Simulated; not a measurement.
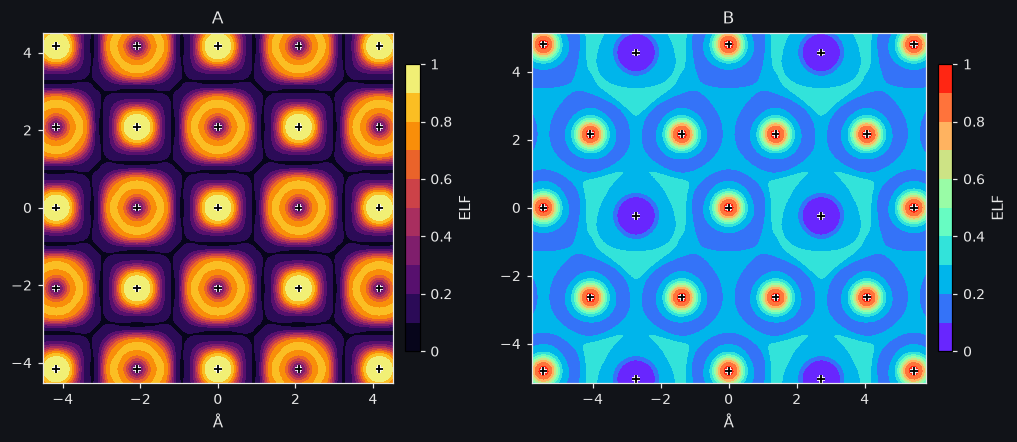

The electron localisation function of 2 systems, each on a plane through atoms (crosses mark nuclei in the plane).

Theory: DFT PBEsol, scalar-relativistic, plane waves, PAW.

System 1: CoO, the (100) plane of the conventional cell. Space group Fm-3m; spin-polarised.

```cif
data_structure
_symmetry_space_group_name_H-M 'P 1'
_symmetry_Int_Tables_number 1
_cell_length_a 4.1677
_cell_length_b 4.1677
_cell_length_c 4.1666
_cell_angle_alpha 90.000
_cell_angle_beta 90.000
_cell_angle_gamma 90.000
_cell_volume 72.37
loop_
_atom_site_label
_atom_site_type_symbol
_atom_site_fract_x
_atom_site_fract_y
_atom_site_fract_z
_atom_site_occupancy
Co1 Co 0.50000 0.50000 0.00000 1
Co2 Co 0.00000 0.00000 0.00000 1
Co3 Co 0.50000 0.00000 0.50000 1
Co4 Co 0.00000 0.50000 0.50000 1
O1 O 0.50000 0.50000 0.50000 1
O2 O 0.00000 0.00000 0.50000 1
O3 O 0.50000 0.00000 0.00000 1
O4 O 0.00000 0.50000 0.00000 1
```

System 2: Cu3Sn, the (100) plane of the conventional cell. Space group Pmmn; computed without spin polarisation.

```
Cu Sn
1.0
     4.23745    0.00000    0.00000
     0.00000    5.44399    0.00000
     0.00000    0.00000    4.79789
Cu Sn
6 2
Direct
  0.50000 0.00000 0.29579
  0.00000 0.50000 0.70421
  0.00000 0.24620 0.15379
  0.00000 0.75380 0.15379
  0.50000 0.74620 0.84621
  0.50000 0.25380 0.84621
  0.00000 0.00000 0.65406
  0.50000 0.50000 0.34594
```

Question: Which map belongs to which system?

Answer: Panel A is system 1, CoO: the plane holds Co and O. Co–O (2.08 Å): the ELF peaks at about 0.80 in the valence shell of O, 0.6 Å from its nucleus, and is about 0.15 at the midpoint; no shared electron pair shows on this line. Panel B is system 2, Cu3Sn: the plane holds Cu and Sn. Cu–Cu (2.56 Å): the ELF is about 0.25 at the midpoint: no localised pair shows between them.

Wall time of the runs: PBEsol single point (4 atoms), 17 s on 2 threads of Arm Neoverse V1; PBEsol cell relaxation (8 atoms), 49 s on 4 threads of AMD EPYC 9B45 (Zen 5). Launch command of the longer: `dft run input.yaml --threads 4 --pin off --max-ram 12288MiB --backend cpu --events-out ev --progress --plain --runs-dir out`. The times give a sense of scale, and aren't a controlled comparison. The hosts were shared, so the times are rough. The program was a development build.
